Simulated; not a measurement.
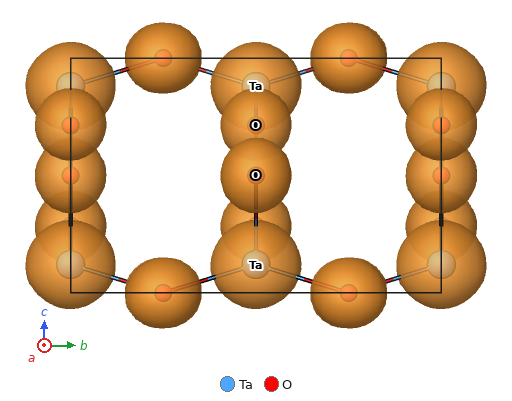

Figure. Ta2O5. Isosurface of the valence electron density at 1.5 e/Å³ (orange), seen along the a axis. Sticks mark near contacts.

Space group C2/m; a structure from a database of computed crystals, not necessarily the ambient phase; started from the database structure prototype, which need not be the ambient phase.

Level of theory: DFT, r2SCAN, plane waves, PAW.

In a PAW calculation such maps are meaningful between the atoms, not at the nuclei.

Input file:

```
crystal:
  lattice:
    - [4.2151101841, -3.3839794294, 0.1954622356]
    - [4.2151101841, 3.3839794294, 0.1954622356]
    - [-3.783866156, 0.0, 4.1166873546]
  atoms:
    - { symbol: Ta, position: [0.2357453971, 0.2046033904, 0.1209788664] }
    - { symbol: Ta, position: [0.7953966096, 0.7642546029, 0.8790211336] }
    - { symbol: O, position: [0.5155724283, 0.4844275717, 0.5] }
    - { symbol: O, position: [0.5155703899, 0.9844278775, 0.9999987962] }
    - { symbol: O, position: [0.9265983831, 0.8954573306, 0.7139968159] }
    - { symbol: O, position: [0.1045426694, 0.0734016169, 0.2860031841] }
    - { symbol: O, position: [0.0155721225, 0.4844296101, 1.2038e-06] }
kpoints:
  mp_grid: { grid: [6, 6, 6] }
  band_path:
    path:
      - [0.0, 0.0, 0.0]
      - [0.0, 0.0, 0.5]
      - [-0.2585298546, 0.2585298546, 0.5]
      - [-0.7414701454, -0.2585298546, 0.5]
      - [-0.5, -0.5, 0.5]
      - [-0.5, 0.5, 0.0]
      - [-0.5, 0.0, 0.5]
      - [-0.5, 0.0, 0.0]
    npoints: 1
hamiltonian:
  xc: r2scan
scf:
  occupations: { method: fixed }
  n_extra_bands: 5
output:
  forces: true
  stress: true
  eigenvalues: true
  write_density: true
  write_potential: true
  elf: true
  volumetric_format: npy
```

Launched as:

```sh
dft run input.yaml --threads 4 --pin off --max-ram 5529MiB --backend cpu --events-out ev --progress --plain --runs-dir out
```

Below, planes, directions and counts refer to the conventional cell (a = 8.44 Å, b = 6.77 Å, c = 5.59 Å, α = 90.00°, β = 129.93°, γ = 90.00°).

How is the density connected at this value?

At this value the density breaks into separate islands; it holds about 60 % of the electrons treated as valence (semicore included). It bridges none of the near contacts. It is pinched off along the sampled Ta–O (1.84 Å), Ta–Ta (3.03 Å), Ta–O (1.90 Å) and Ta–O (2.09 Å) contacts. On the grid the lowest density along these lines, outside the cores, is 1.3 e/Å³ (Ta–O, 1.84 Å), 0.32 e/Å³ (Ta–Ta, 3.03 Å), 1.1 e/Å³ (Ta–O, 1.90 Å) and 0.67 e/Å³ (Ta–O, 2.09 Å).

Does the calculation give a band gap?

It is gapped, with a Kohn–Sham gap of 3.7 eV on the k-point mesh (the band edges may lie off the mesh, which would make the gap smaller).

The r2SCAN single point behind this (7 atoms in its input) took 24 s of wall time on 4 threads of Intel Xeon at 2.5 GHz (Skylake/Cascade Lake), with a peak memory of 0.88 GiB. The host was shared with other jobs. The program was a development build.
